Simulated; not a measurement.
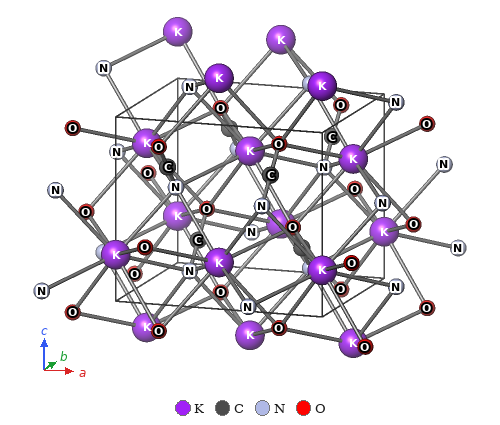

System KCNO (space group Ima2, No. 46); source of the atomic positions: the input geometry of an electronic-structure calculation (not necessarily at equilibrium).

Bonds are taken as C–N below 1.3 Å, C–O below 1.4 Å, K–N below 3.4 Å and K–O below 3.4 Å. Atoms with one bond or none are removed and atoms with two bonds are replaced by edges, until no such atom is left.

Q: What kind of net remains, and which atoms are its nodes?

A: A binodal (5,8)-connected, three-periodic net: N and O are 5-connected nodes; K is an 8-connected node, in the ratio 2:1. C becomes part of the edges.

Q: Is the net interpenetrated?

A: It is a single net, without interpenetration.

Q: Give the first six terms of the coordination sequence (nodes one, two, three … edges away).

A: N and O: 5, 24, 48, 101, 134, 227; K: 8, 22, 60, 86, 160, 194.

Q: Give the point symbol of each node (shortest cycle at each angle).

A: N and O: 4⁴·5⁶; K: 4¹⁶·5⁴·6⁸.

The simplified net, drawn on the atoms' positions. Nodes are coloured by element. Short stubs are edges that leave the cut-out.

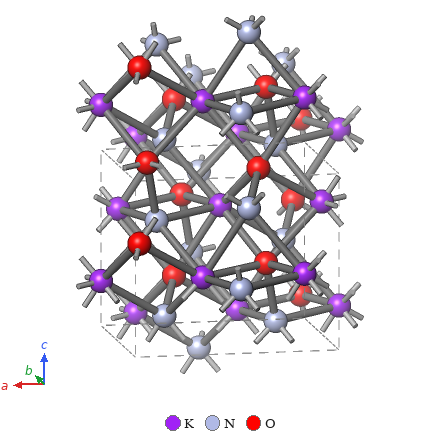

Run time: the PBEsol single point behind this (16 atoms in its input) took 1.7 s of wall time on 4 threads (processor not recorded). Command: `dft run input.yaml --threads 4 --pin off --max-ram 5120MiB --backend cpu --events-out ev --progress --plain --runs-dir out`. The program was a development build.
